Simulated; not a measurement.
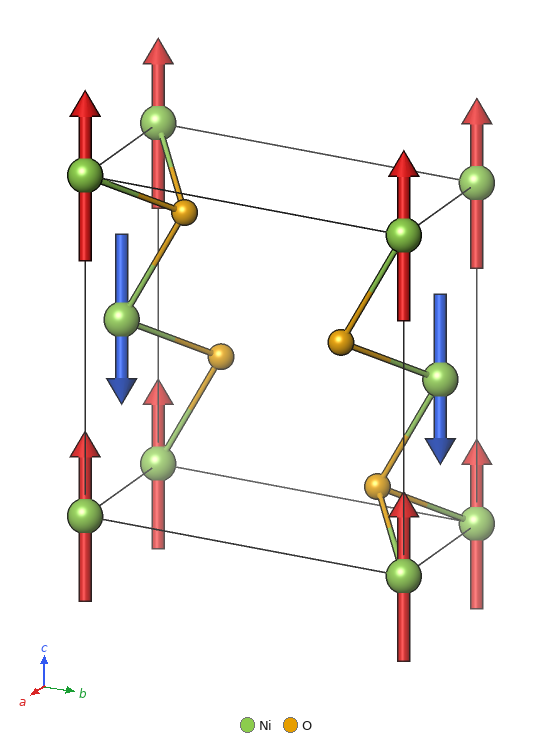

Shown here is a ball-and-stick view of the crystal, taken slightly off an axis. The box is the cell (the run's own, in a reduced setting); atoms on or close to its faces, edges and corners are drawn wherever they repeat. Arrows are the site magnetic moments above 0.25 μB (those induced on non-metal atoms are left out); longer means larger, and red and blue are up and down (without spin-orbit coupling the axis itself is arbitrary).

This is the state reached for NiO₂. Run with DFT PBE+U, scalar-relativistic, plane waves, PAW and these settings: 420 eV cutoff, k-points about 0.24 Å⁻¹ apart, Gaussian smearing of 0.05 eV, U_eff = 7.20 eV on Ni d, collinear spins.

### Describe the spin arrangement.

Antiferromagnetic (within this cell). Site moments: 1 Ni +0.9 μB and 1 Ni −0.9 μB. The net spin moment of the whole cell is 0.0 μB.

It goes back to a structure as deposited in the Crystallography Open Database. Earlier steps of the study may have refined or changed the cell and positions. It went into a calculation with the program.

Cost: the PBE+U single point behind this (6 atoms in its input) took 16 s of wall time on 4 threads of AMD EPYC 7R43 (Zen 3), with a peak memory of 1.3 GiB. Command: `dft run input.yaml --threads 4 --pin off --max-ram 9216MiB --backend cpu --events-out ev --progress --plain --runs-dir out`. The host was shared with other jobs. The program was a development build.
